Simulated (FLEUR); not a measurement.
## HfB2: 5 runs along one coordinate

System: HfB2 (P6/mmm, 3 atoms in the cell).
Method: Kohn-Sham DFT of a periodic cell, LDA, all-electron, no spin polarisation (FLEUR MaX-R8.1 (later development tree)).

The 5 runs differ only in the geometry, by an even scaling of the cell at fixed fractional positions. The structure derives from an entry of the Crystallography Open Database.

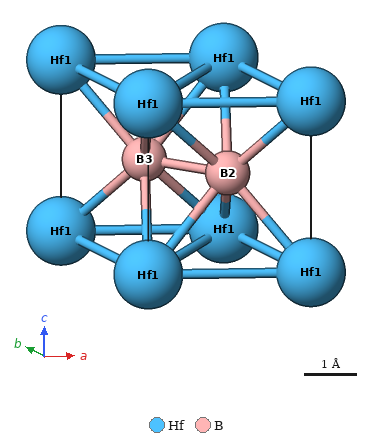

Figure 1. The structure of run 3 (ball-and-stick view of the cell of the calculation, seen at an oblique angle; atoms are numbered from 1 in the order of the input). An atom can appear more than once, as a periodic image.

### Input of run 3
```
<?xml version="1.0" encoding="UTF-8" standalone="no"?>
<fleurInput fleurInputVersion="0.39">
   <comment>
      HfB2                                                                                                
   </comment>
   <calculationSetup>
      <cutoffs Kmax="4.68" Gmax="14.5" GmaxXC="14.5" numbands="0"/>
      <scfLoop itmax="60" minDistance="0.00001" maxIterBroyd="15" imix="Anderson" alpha="0.05" precondParam="0.0" spinf="2.0" sdNocoIR="T"/>
      <coreElectrons ctail="T" frcor="F" kcrel="0" coretail_lmax="0"/>
      <xcFunctional name="vwn" relativisticCorrections="F"/>
      <magnetism jspins="1"/>
      <soc l_soc="F" theta="0.0" phi="0.0" spav="F"/>
      <expertModes spex="0" secvar="F"/>
      <geometryOptimization l_f="F" forcealpha="1.0" forcemix="BFGS" epsdisp="0.00001" epsforce="0.00001"/>
      <ldaU l_linMix="F" mixParam="0.05" spinf="1.0"/>
   </calculationSetup>
   <cell>
      <bzIntegration valenceElectrons="32.0" mode="hist" fermiSmearingEnergy="0.00183747">
         <kPointListSelection listName="default-1"/>
         <!-- k-points included here -->
         <xi:include xmlns:xi="http://www.w3.org/2001/XInclude" href="kpts.xml"> </xi:include>
      </bzIntegration>
      <!-- symmetry operations included here -->
      <xi:include xmlns:xi="http://www.w3.org/2001/XInclude" href="sym.xml"> </xi:include>
      <bulkLattice scale="1.0000000000">
         <bravaisMatrix>
            <row-1>    5.9337400312439996     0.0000000000000000     0.0000000000000000</row-1>
            <row-2>   -2.9668700156219998     5.1387696065418380     0.0000000000000000</row-2>
            <row-3>    0.0000000000000000     0.0000000000000000     6.5762469136079993</row-3>
         </bravaisMatrix>
      </bulkLattice>
   </cell>
   <atomSpecies>
      <species name="Hafnium (Hf)" element="Hf" atomicNumber="72">
         <mtSphere radius="2.66" gridPoints="879" logIncrement="0.015"/>
         <atomicCutoffs lmax="10" lnonsphr="10"/>
         <electronConfig flipSpins="F">
            <coreConfig>(1s1/2) (2s1/2) (2p1/2) (2p3/2) (3s1/2) (3p1/2) (3p3/2) (4s1/2) (3d3/2) (3d5/2) (4p1/2) (4p3/2) (4d3/2) (4d5/2)</coreConfig>
            <valenceConfig>(5s1/2) (5p1/2) (5p3/2) (6s1/2) (4f5/2) (4f7/2) (5d3/2) (5d5/2)</valenceConfig>
            <stateOccupation state="(5d3/2)" spinUp="0.400000" spinDown="0.400000"/>
            <stateOccupation state="(5d5/2)" spinUp="0.600000" spinDown="0.600000"/>
         </electronConfig>
         <energyParameters s="6" p="6" d="5" f="4"/>
         <lo type="SCLO" l="0" n="5" eDeriv="0"/>
         <lo type="SCLO" l="1" n="5" eDeriv="0"/>
         <lo type="SCLO" l="2" n="5" eDeriv="2"/>
         <lo type="SCLO" l="3" n="4" eDeriv="2"/>
      </species>
      <species name="Boron (B)" element="B" atomicNumber="5">
         <mtSphere radius="1.54" gridPoints="527" logIncrement="0.019"/>
         <atomicCutoffs lmax="8" lnonsphr="8"/>
         <electronConfig flipSpins="F">
            <coreConfig>(1s1/2)</coreConfig>
            <valenceConfig>(2s1/2) (2p1/2) (2p3/2)</valenceConfig>
            <stateOccupation state="(2p1/2)" spinUp="0.166667" spinDown="0.166667"/>
            <stateOccupation state="(2p3/2)" spinUp="0.333333" spinDown="0.333333"/>
         </electronConfig>
         <energyParameters s="2" p="2" d="3" f="4"/>
         <lo type="SCLO" l="0" n="2" eDeriv="2"/>
         <lo type="SCLO" l="1" n="2" eDeriv="2"/>
         <lo type="SCLO" l="2" n="3" eDeriv="2"/>
      </species>
   </atomSpecies>
   <atomGroups>
      <atomGroup species="Hafnium (Hf)">
         <relPos label="                   1">.0000000000 .0000000000 .0000000000</relPos>
         <force calculate="T" relaxXYZ="TTT"/>
      </atomGroup>
      <atomGroup species="Boron (B)">
         <relPos label="                   2">-1.000/3.000 1.000/3.000 1.000/2.000</relPos>
         <relPos label="                   3">1.000/3.000 -1.000/3.000 1.000/2.000</relPos>
         <force calculate="T" relaxXYZ="TTT"/>
      </atomGroup>
   </atomGroups>
   <output dos="F" band="F" slice="F">
      <checks vchk="F" cdinf="F"/>
      <bandDOS minEnergy="-.5*Htr" maxEnergy="0.5*Htr" sigma="0.015" storeEVData="T"/>
      <vacuumDOS vacdos="F" integ="F" star="F" nstars="0" locx1="0.0" locy1="0.0" locx2="0.0" locy2="0.0" nstm="0" tworkf="0.0"/>
      <unfoldingBand unfoldBand="F" supercellX="1" supercellY="1" supercellZ="1"/>
      <plotting iplot="0" polar="F">
         <plot TwoD="T" vec1="  1.0  0.0  0.0" vec2="  0.0  1.0  0.0" vec3="  0.0  0.0  1.0" zero="  0.0  0.0  0.0" file="plot"/>
      </plotting>
      <chargeDensitySlicing numkpt="0" minEigenval="0.0" maxEigenval="0.0" nnne="0" pallst="F"/>
      <specialOutput eonly="F"/>
      <moessbauerParams electricFieldGradient="T" isomerShift="T" coreHyperfine="T" valenceHyperfine="T"/>
      <magneticCircularDichroism mcd="F" energyLo="-10.0" energyUp="0.0"/>
   </output>
  <!-- We include the file relax.xml here to enable relaxations (see documentation) -->
  <xi:include xmlns:xi="http://www.w3.org/2001/XInclude" href="relax.xml"> <xi:fallback/> </xi:include>
</fleurInput>
```

Command:
```bash
inpgen -f crystal.txt -profile fastHighL; fleur_MPI
```

Run 2 has the same physical settings and fractional positions; its lattice vectors (Å) are:
```
   3.097562    0.000000    0.000000
  -1.548781    2.682568    0.000000
   0.000000    0.000000    3.432967
```

### Results, with one run withheld

```csv
run,volume per atom (Å³),"free energy per atom, from the lowest run given (meV)"
1,9.311,0.00
2,9.509,?
3,9.905,8.92
4,10.301,45.07
5,10.499,70.54
```

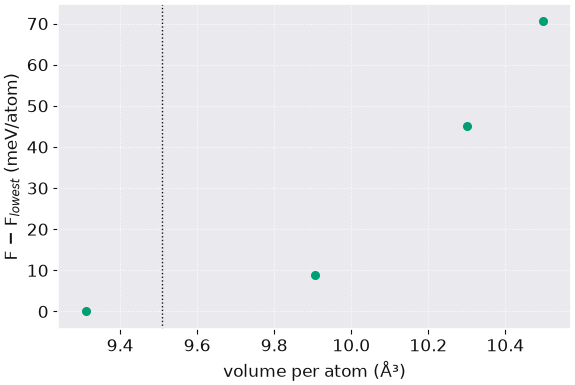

Figure 2. Free energy per atom of the runs given; the dotted line marks run 2.

What should run 2 give?

A quadratic polynomial in V^(−2/3) (the Birch–Murnaghan form), fitted to the 4 runs given, misses them by at most 0.02 meV per atom. With x = V^(−2/3) − 0.21564 Å⁻², it reads F = 14.594 − 5261.3 x + 3.7314e+05 x² (meV per atom). At run 2 it gives −3.95 meV per atom, and the run itself gives −3.92. The fit has its minimum at 9.516 Å³ per atom, where V d²F/dV² gives 277 GPa. Cell shape and fractional positions are held, so this is the stiffness under even scaling; the relaxed bulk modulus wasn't computed.

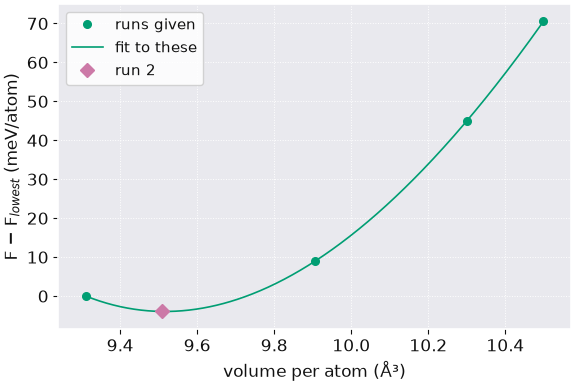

Figure 3. The fit and the withheld run.

### End of the output (run 2)
```
[...]

 Iteration:     8   Distance:       0.05809057 me/bohr^3
Nuclear radius smaller than smallest radial mesh point for atom type 2 -- skipping its core isomer shift
Nuclear radius smaller than smallest radial mesh point for atom type 2 -- skipping its isomer shift

 Iteration:     9   Distance:       0.05143043 me/bohr^3
Nuclear radius smaller than smallest radial mesh point for atom type 2 -- skipping its core isomer shift
Nuclear radius smaller than smallest radial mesh point for atom type 2 -- skipping its isomer shift

 Iteration:    10   Distance:       0.00785984 me/bohr^3
Nuclear radius smaller than smallest radial mesh point for atom type 2 -- skipping its core isomer shift
Nuclear radius smaller than smallest radial mesh point for atom type 2 -- skipping its isomer shift

 Iteration:    11   Distance:       0.00348085 me/bohr^3
Nuclear radius smaller than smallest radial mesh point for atom type 2 -- skipping its core isomer shift
Nuclear radius smaller than smallest radial mesh point for atom type 2 -- skipping its isomer shift

 Iteration:    12   Distance:       0.00113495 me/bohr^3
Nuclear radius smaller than smallest radial mesh point for atom type 2 -- skipping its core isomer shift
Nuclear radius smaller than smallest radial mesh point for atom type 2 -- skipping its isomer shift

 Iteration:    13   Distance:       0.00005481 me/bohr^3
Nuclear radius smaller than smallest radial mesh point for atom type 2 -- skipping its core isomer shift
Nuclear radius smaller than smallest radial mesh point for atom type 2 -- skipping its isomer shift

 Iteration:    14   Distance:       0.00004463 me/bohr^3
Nuclear radius smaller than smallest radial mesh point for atom type 2 -- skipping its core isomer shift
Nuclear radius smaller than smallest radial mesh point for atom type 2 -- skipping its isomer shift

 Iteration:    15   Distance:       0.00000248 me/bohr^3

 ********************************************************************
 Run finished successfully
 Stop message:
   all done
 ********************************************************************
```

Notes: Spin–orbit coupling is left out, which matters for Hf.

Run times: 5 timed runs behind this (LDA equation of state; inputs of 3 atoms) took 35 to 41 s of wall time each (median 39 s), on one thread of AMD EPYC 9R45 (Zen 5). The hosts were shared with other jobs.
